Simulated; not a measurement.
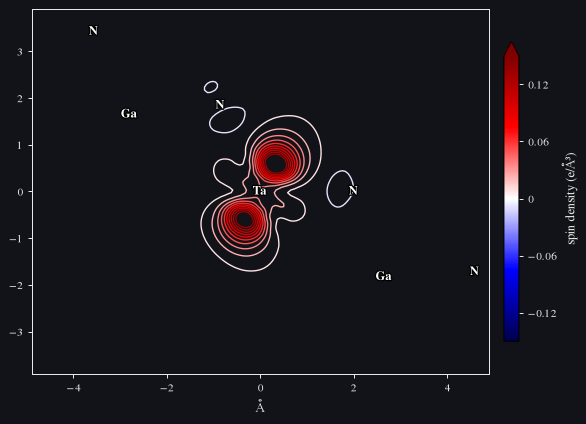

The picture shows: Ta on an aluminium site in AlGa3N4 (64-site supercell, charge +1 at the neutral defect's positions). Spin density (up less down): a map on a plane through the defect site (centre) and two of its neighbours; periodic copies of the defect may show near the edges.

Host space group Pm; k mesh 2×2×1, Gaussian smearing of 0.05 eV; spin-polarised; the charge is compensated by a uniform background, with no correction for the cell's size. The host cell comes from a database of computed structures, not from a measurement. Periodic copies of the defect are only 8.2 Å apart, so its states may overlap. The defect started at one place with small seeded moments; other sites and spin states weren't tried.

All numbers below come from an electronic-structure code, DFT PBE, scalar-relativistic, plane waves, PAW.

In a PAW calculation such maps are meaningful between the atoms, not at the nuclei.

What does the spin density show?

The supercell carries 0.6 μB, not a whole number, so levels are partly filled under the smearing.
The unpaired spin is localised: about 90 % of it stands above the even share that like atoms far from the site hold, and about 80 % lies on the five atoms within 2.1 Å of the site, out of 64. The largest shares are on the Ta atom at the site (60 %) and three N atoms 2.0 Å from the site (20 % together).
Shares are sums over atomic cells sized by the Bader volumes, so neighbours' cells catch the tails of the central atom's orbitals, and their own moments can be near zero or opposite.
The cell has no gap at its Fermi level, so the moment rests on partly filled levels; PBE's spreading of carriers and the small cell can cause this, and an isolated defect may keep a whole moment.

Timing: 3 timed runs behind this (inputs of 64 atoms) took 18 s to 6.5 min of wall time each, on 8 threads of Arm Neoverse N1. Launch command: `dft run input.yaml --threads 8 --pin off --max-ram 16384MiB --backend cpu --events-out ev --progress --plain --runs-dir out`. The machines were shared, so the times are rough. The program was a development build.
